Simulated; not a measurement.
Co$_{3}$H (slab)

```xyz
4
Lattice="2.4564 0.0000 0.0000 -1.2282 2.1273 0.0000 0.0000 0.0000 22.9695" Properties=species:S:1:pos:R:3 pbc="T T T"
Co    1.2282    0.7091    8.5001
Co    0.0000    1.4182   10.4252
Co    1.2282    0.7091   12.3941
H     1.2282    0.7091   13.8708
```

Spin-polarised.

Computed with DFT PBEsol, scalar-relativistic, plane waves, PAW.

In a PAW calculation such maps are meaningful between the atoms, not at the nuclei.

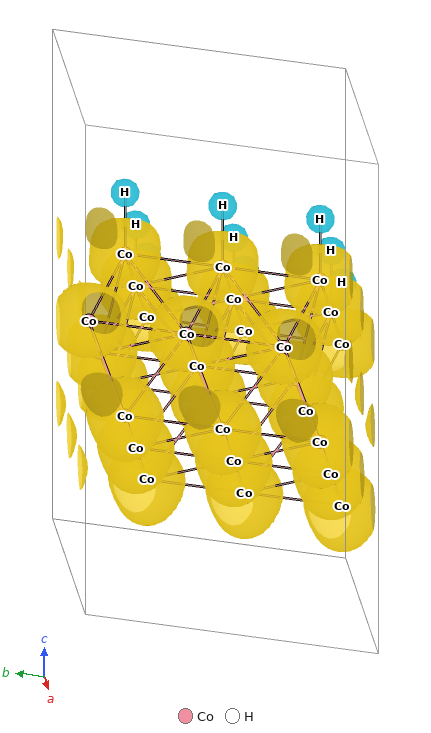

Figure 1. Isosurfaces of the spin density at +0.06 (yellow) and −0.06 e/Å³ (cyan), seen at an oblique angle. Sticks mark near contacts.

> Describe the spin distribution.

The largest spin moments sit on Co: +1.7 μB, +1.5 μB and +0.9 μB in one cell of 4 atoms: parallel main moments (a ferromagnetic arrangement) in this solution. The cell of the calculation (4 atoms) carries 4.1 μB of net spin moment.

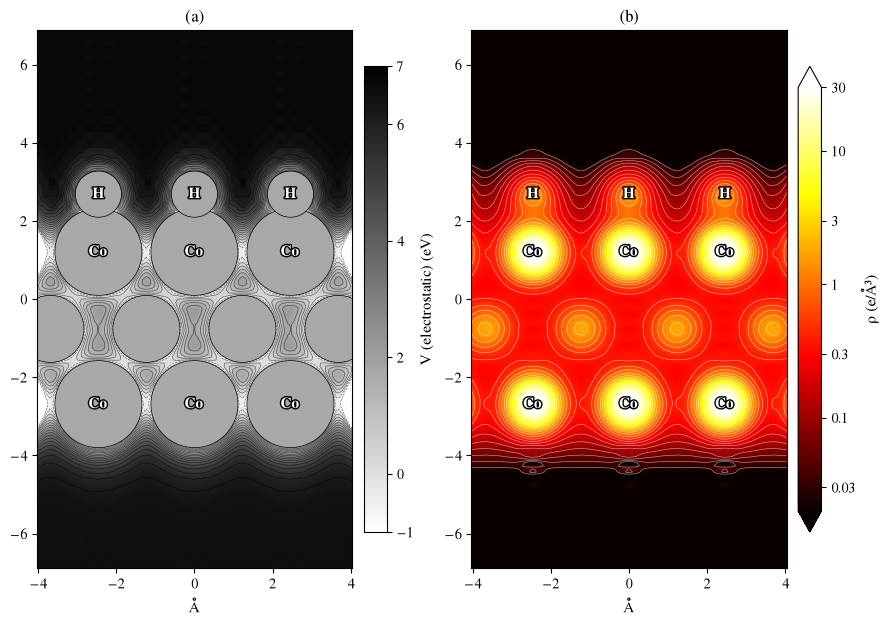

Figure 2. (a) electrostatic potential (local pseudopotential plus Hartree) felt by an electron; (b) valence pseudo-density on the (100) plane of the calculation cell, a cut from vacuum to vacuum. Grey discs cover the atomic cores in the potential map.

> What does the map show?

Atoms in the plane: Co and H.
Atoms just off the plane (Co, 0.7 Å away) can leave unmarked features too.
Co–H (1.48 Å): ρ at the midpoint is about 1.7 e/Å³.
Co–Co (2.46 Å): ρ at the midpoint is about 0.38 e/Å³.
The density dies away to nearly zero in the vacuum.
Outside the cores the potential energy rises away from the atoms and is highest in the vacuum; its zero is arbitrary.

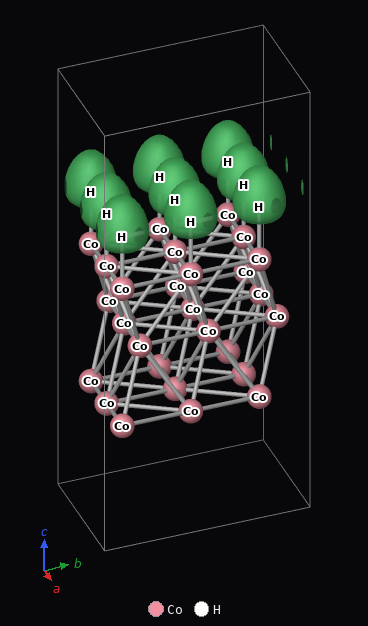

Figure 3. Isosurface of the ELF at 0.75 (green), seen slightly off an axis. Only the valence region is drawn (cores and ρ < 0.01 e/Å³ removed). Sticks mark near contacts.

> Identify the bonds, lone pairs and shells in this picture.

The surface consists of one region around a hydrogen nucleus, counted in one cell of 4 atoms. Counts are for one cell; the picture repeats the cell along the surface.


Co–H (1.48 Å): the ELF climbs to about 1 towards the hydrogen. Co–Co (2.39 Å): the ELF is about 0.25 at the midpoint; no shared electron pair shows on this line.

> Does the calculation make it a metal, or give it a gap?

It is metallic or semimetallic at this level of theory: no gap opens.

Timing: the PBEsol relaxation behind this (4 atoms in its input) needed 3.7 min of wall time on one thread of Intel Xeon at 2.5 GHz (Skylake/Cascade Lake), with a peak memory of 0.47 GiB. Launch command: `dft run input.yaml --threads 1 --pin off --max-ram 2560MiB --backend cpu --events-out ev --progress --plain --runs-dir out`. The host was shared, so the time is rough. The program was a development build.
